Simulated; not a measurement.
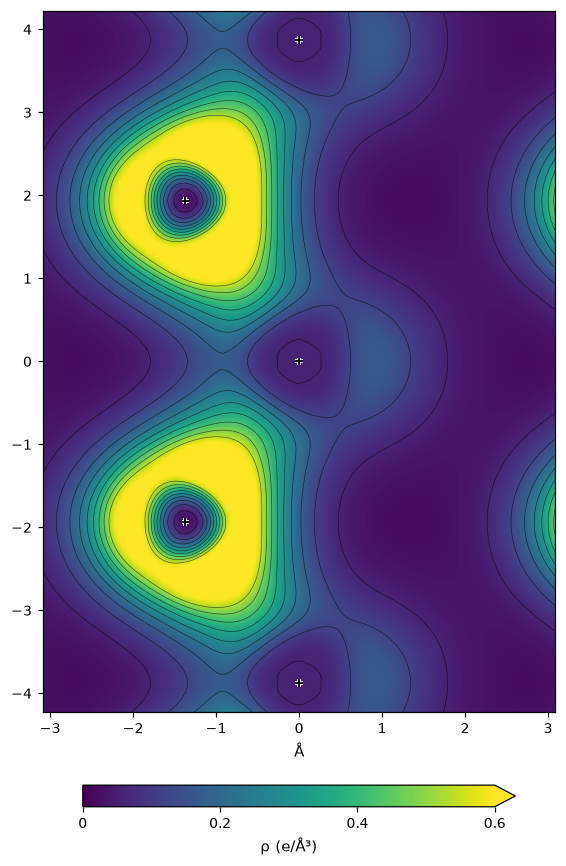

The valence charge density (pseudo) on a plane through atoms (crosses mark nuclei in the plane).

All numbers below come from DFT r2SCAN, scalar-relativistic, plane waves, PAW.

Candidates:
A. AlP, a = 5.48 Å, b = 5.48 Å, c = 5.48 Å, α = 90.00°, β = 90.00°, γ = 90.00°. Space group F-43m.
B. Mn3Al, a = 5.72 Å, b = 5.72 Å, c = 5.72 Å, α = 90.00°, β = 90.00°, γ = 90.00°. Space group Fm-3m; a cell that goes back to a database of computed crystals (as listed there, or changed since), not necessarily the ambient phase; computed pressure about 18 GPa in this cell; spin-polarised.

### Which candidate gave the map?

Candidate A: AlP on the (101) plane of the conventional cell, which holds Al and P. Al–P (2.37 Å): ρ is about 0.52 e/Å³ halfway.

Run times: of two timed runs behind this, the shorter took 7.1 s of wall time and the longer 93 s, on 1 to 2 threads of Intel Xeon 6975P-C (Granite Rapids) or Intel Xeon Platinum 8259CL (Skylake/Cascade Lake). Shared hosts; development build.
